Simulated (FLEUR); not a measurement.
System: TiAl₃ (space group I4/mmm).

Computed with FLEUR MaX-R8.1 (later development tree): all-electron LAPW DFT, no spin polarisation; energies at scaled volumes of the given cell, shape and fractions fixed, counted from the fit's minimum, third-order Birch-Murnaghan fit. All runs: no spin polarisation.

k mesh 10×10×10; occupations Fermi–Dirac; smearing width 0.05 eV; potentials all electron.

Describe the result: the energy against volume, with one curve for each functional. The cases: PBE; r2SCAN.

The fitted equilibrium volumes, smallest first, are r2SCAN 15.656, PBE 15.930 Å³/atom. The fitted bulk moduli, smallest first, are PBE 105.6, r2SCAN 114.8 GPa.

PBE:
| volume (Å³/atom) | energy (meV/atom) |
| --- | --- |
| 14.70 | 36.06 |
| 15.01 | 19.40 |
| 15.63 | 1.87 |
| 16.26 | 2.17 |
| 16.57 | 7.98 |

r2SCAN:
| volume (Å³/atom) | energy (meV/atom) |
| --- | --- |
| 14.70 | 23.42 |
| 15.01 | 10.28 |
| 15.63 | 0.01 |
| 16.26 | 7.83 |
| 16.57 | 17.47 |

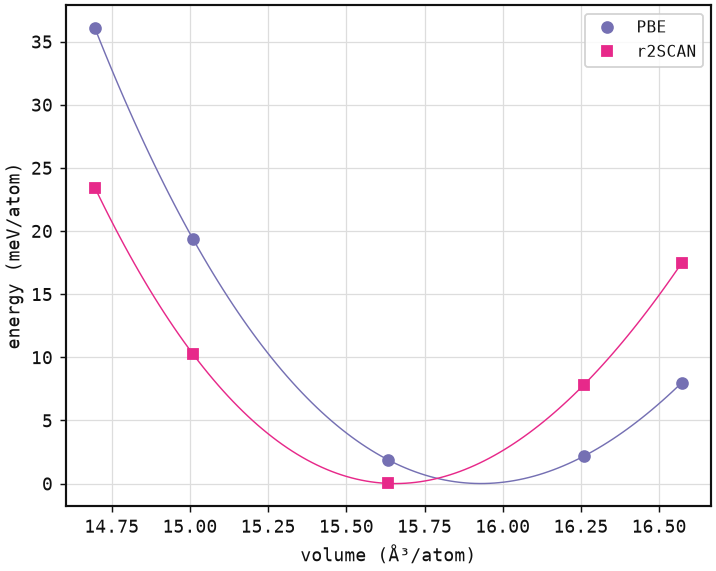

Caveats: the atomic fractions, and in a volume scan the shape, are frozen while scaling, which makes layered, chain and framework solids too stiff.
